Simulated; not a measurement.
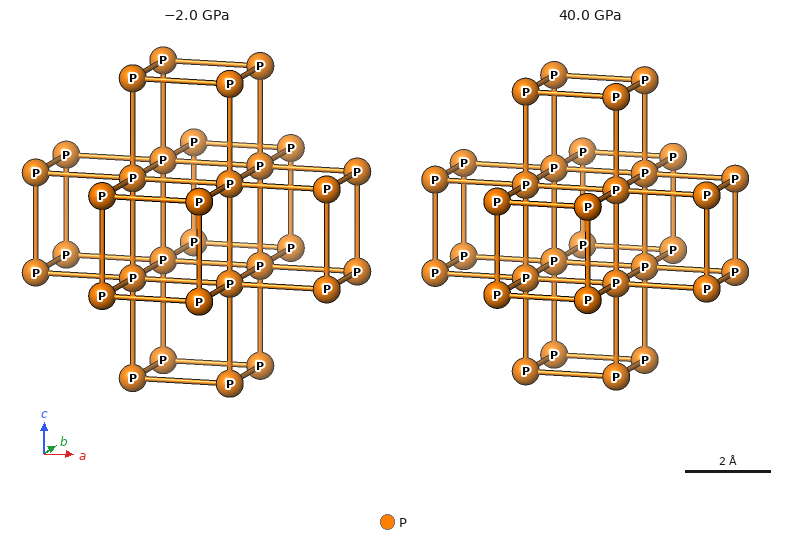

Crystalline P (set up in Pm-3m), relaxed (cell and atoms) at several target pressures. The picture shows the first and the last member. The picture is a ball-and-stick view of the cell of the calculation, seen slightly off an axis.

Computed with an electronic-structure code: DFT PBEsol+D3(BJ), scalar-relativistic, plane waves, PAW. (plane-wave cutoff 420 eV; k-point mesh 18 × 18 × 18; occupations gaussian; smearing width 0.1 eV; no spin polarisation; cell and atoms relaxed; force threshold 0.008 eV/Å)

```csv
pressure (GPa),volume (Å³/atom),a (Å)
−2.0,13.874,2.403
0.0,13.661,2.390
2.0,13.465,2.379
5.0,13.212,2.364
10.0,12.833,2.341
20.0,?,?
40.0,11.263,2.242
```

> Estimate the missing row from the others, and compare with the calculation.

Murnaghan's form V = V₀(1 + B′P/B₀)^(−1/B′), with V₀ = 13.661 Å³ from the row at zero pressure, fits the other rows with B₀ = 140 GPa and B′ = 3.83 (largest miss 0.011 Å³). At 20.0 GPa it gives 13.661 × (1 + 3.83 × 20.0/140)^(−1/3.83) = 12.190 Å³ per atom. The calculation gives 12.214 Å³/atom (a = 2.303 Å). The estimate is 0.024 Å³/atom too low. From the first member to the last: P–P 2.403 → 2.242 Å.

The whole series:

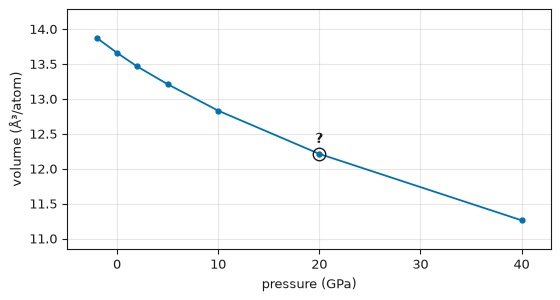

Whether another phase lies lower wasn't checked.

Cost: 7 of the runs behind this took 7 to 31 s of wall time each (median 14 s), on one thread of Arm Neoverse V2 or Intel Xeon Platinum 8259CL (Skylake/Cascade Lake). Among them: PBEsol+D3(BJ) cell relaxation, 14 s. Launch command: `dft run input.yaml --threads 1 --pin off --max-ram 2560MiB --backend cpu --events-out ev --progress --plain --runs-dir out`. The hosts were shared, and the program was a development build.
